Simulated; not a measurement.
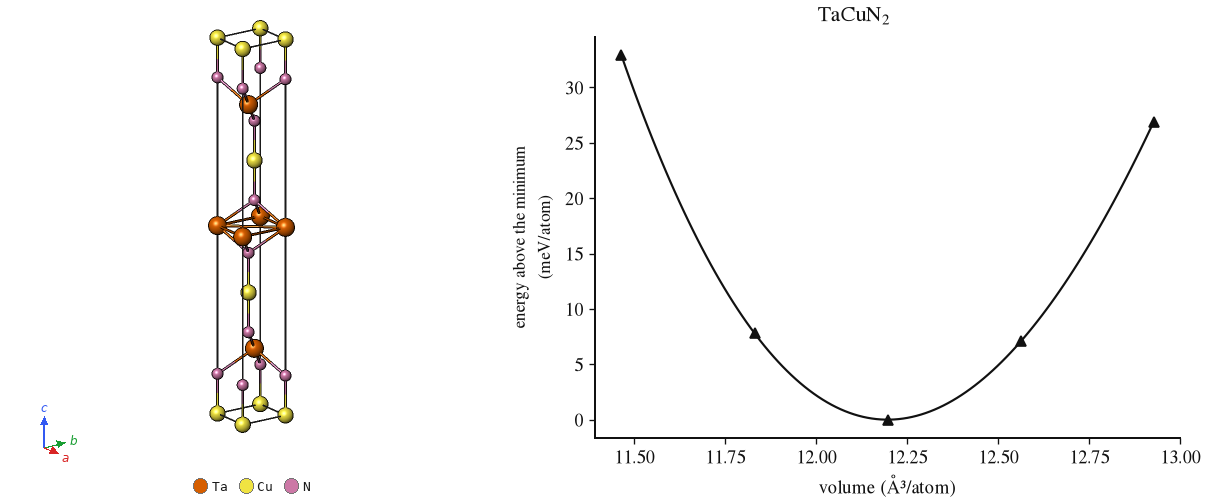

Plotted: energy above the minimum against volume for TaCuN₂, space group R-3m (No. 166). The conventional cell is drawn beside the plot.

The given structure:
```cif
data_structure
_symmetry_space_group_name_H-M 'P 1'
_symmetry_Int_Tables_number 1
_cell_length_a 6.0553
_cell_length_b 6.0553
_cell_length_c 6.0553
_cell_angle_alpha 29.874
_cell_angle_beta 29.874
_cell_angle_gamma 29.874
_cell_volume 48.78
loop_
_atom_site_label
_atom_site_type_symbol
_atom_site_fract_x
_atom_site_fract_y
_atom_site_fract_z
_atom_site_occupancy
Ta1 Ta 0.50000 0.50000 0.50000 1
Cu1 Cu 0.00000 0.00000 0.00000 1
N1 N 0.10557 0.10557 0.10557 1
N2 N 0.89443 0.89443 0.89443 1
```

Computed with an electronic-structure code: third-order Birch-Murnaghan fit to density functional energies at scaled volumes of the given relaxed cell, shape and atoms relaxed at each volume (as far as symmetry leaves them free); energies count from the fitted minimum; plane waves with PAW datasets, Γ-centred k mesh. Level: PBEsol, no spin polarisation.

- wave cutoff: 420 eV
- k mesh: 12×12×12
- occupations: Gaussian
- smearing width: 0.02 eV

From this curve and the settings, what does the calculation give for the pressure and gap on the k mesh at the same points?

The pressure falls from 15.19 GPa at volume 11.464 Å³/atom to −11.22 GPa at 12.927 Å³/atom, and changes sign near 12.20 Å³/atom. The gap on the k mesh stays open and runs from 0.210 eV at volume 11.464 Å³/atom to 0.495 eV at 12.927 Å³/atom.

```tsv
volume (Å³/atom)	pressure (GPa)	gap on the k mesh (eV)
11.464	15.19	0.210
11.830	7.02	0.297
12.196	0.00	0.374
12.561	-6.04	0.439
12.927	-11.22	0.495
```

Note: a crossing between the sampled k points may be missed.

Wall time of the runs with 4 atoms in the input, where recorded: PBEsol cell relaxation, 40 s on 2 threads of Arm Neoverse V1; PBEsol fixed-volume relaxation (4 runs), 46 to 62 s each on one thread of Arm Neoverse V2. Launch command of the longest: `dft run input.yaml --threads 1 --pin off --max-ram 2560MiB --backend cpu --events-out ev --progress --plain --runs-dir out`. This isn't a like-for-like benchmark. The hosts were shared, so the times are rough. The program was a development build.
